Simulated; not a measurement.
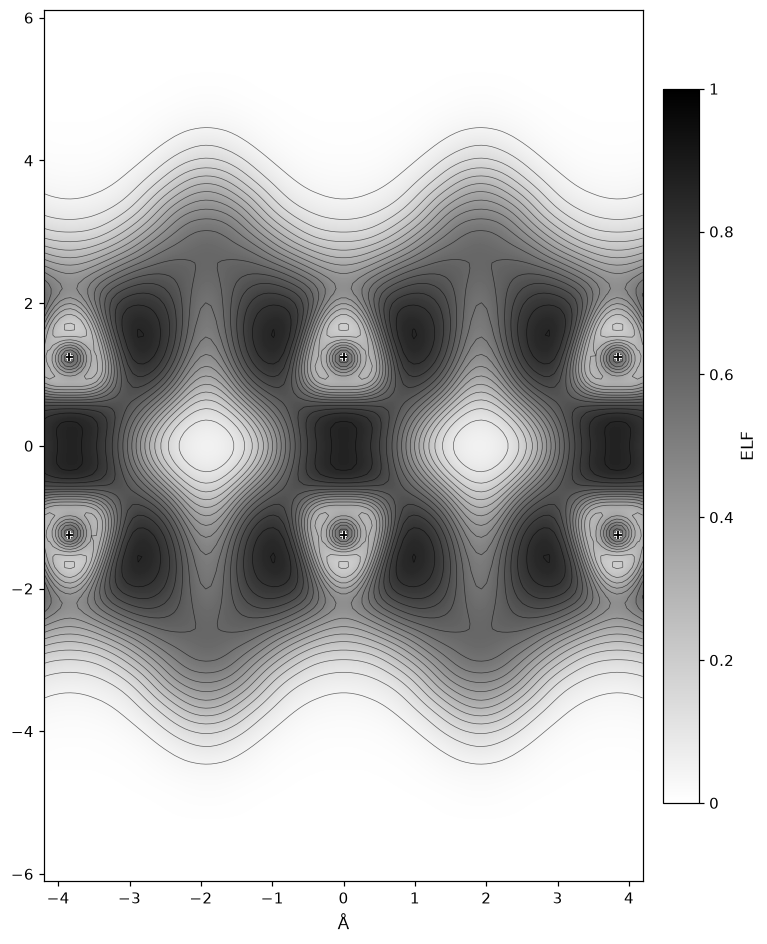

The electron localisation function on a plane through atoms (crosses mark nuclei in the plane).

Computed with DFT PBEsol, scalar-relativistic, plane waves, PAW.

Candidates:
A. I, a = 3.61 Å, b = 3.61 Å, c = 8.51 Å, α = 90.00°, β = 90.00°, γ = 72.15°. Space group I4/mmm; computed pressure about 15 GPa in this cell.
B. In₃Ga₅N₈, a = 11.55 Å, b = 6.61 Å, c = 5.36 Å, α = 90.00°, β = 90.13°, γ = 90.00°. Space group Cm; a generated structure, not necessarily the stable one.
C. Si (slab), a = 3.84 Å, b = 3.84 Å, c = 18.92 Å, α = 90.00°, β = 90.00°, γ = 120.00°. 

Which candidate gave the map?

Answer. Candidate C: Si on the (100) plane of the calculation cell, a cut from vacuum to vacuum, which holds Si. Si–Si (2.49 Å): the ELF peaks at about 0.85 between the atoms.

Cost: 3 timed runs behind this (inputs of 4 to 16 atoms) took 17 s to 13 min of wall time each, on 1 to 4 threads of various Arm Neoverse and Intel Xeon processors. The hosts were shared with other jobs. The program was a development build.
